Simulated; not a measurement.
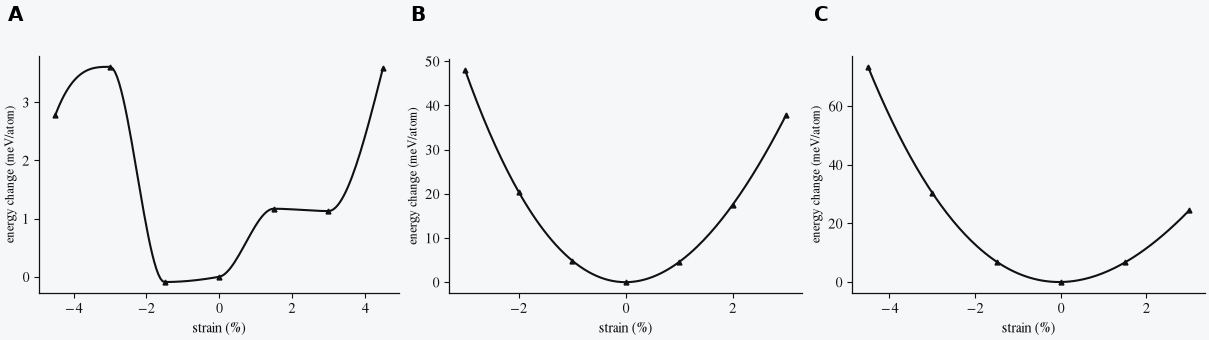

Each panel shows the energy change against strain for one of these solids: CdAu, Pm-3m (No. 221), 19.4 Å³/atom, strain kind biaxial ab; ScAg₂, I4/mmm (No. 139), 19.0 Å³/atom, strain kind isotropic; YTe, Fm-3m (No. 225), 29.3 Å³/atom, strain kind biaxial ab.

Method: energy, stress and cell of a relaxed crystal along a series of strains, atoms and what the cell freedom names relaxed within the symmetry; stress is positive in compression; plane waves with PAW datasets, Γ-centred k mesh; energies extrapolated to zero smearing. Level: PBE, no spin polarisation.

Match the panels to the solids.

Answer. A is CdAu (energy change from −0.09 meV/atom to 3.61 meV/atom); B is ScAg₂ (energy change from 0.00 meV/atom to 48.04 meV/atom); C is YTe (energy change from 0.00 meV/atom to 73.37 meV/atom).

For CdAu, limits of the calculation: stress is not monotonic along the series.

For ScAg₂, limits of the calculation: given cell holds a small stress on this mesh.

For YTe, limits of the calculation: given cell holds a small stress on this mesh.

Wall times: PBE single point (3 runs, 2 to 6 atoms), 2.6 to 31 s each; PBE relaxation (6 runs, 6 atoms), 71 s to 1.8 min each; PBE cell relaxation (11 runs, 2 to 4 atoms), 58 s to 3.7 min each. They ran on one thread (processor not recorded). Each time covers all that its run computed. The program was a development build.
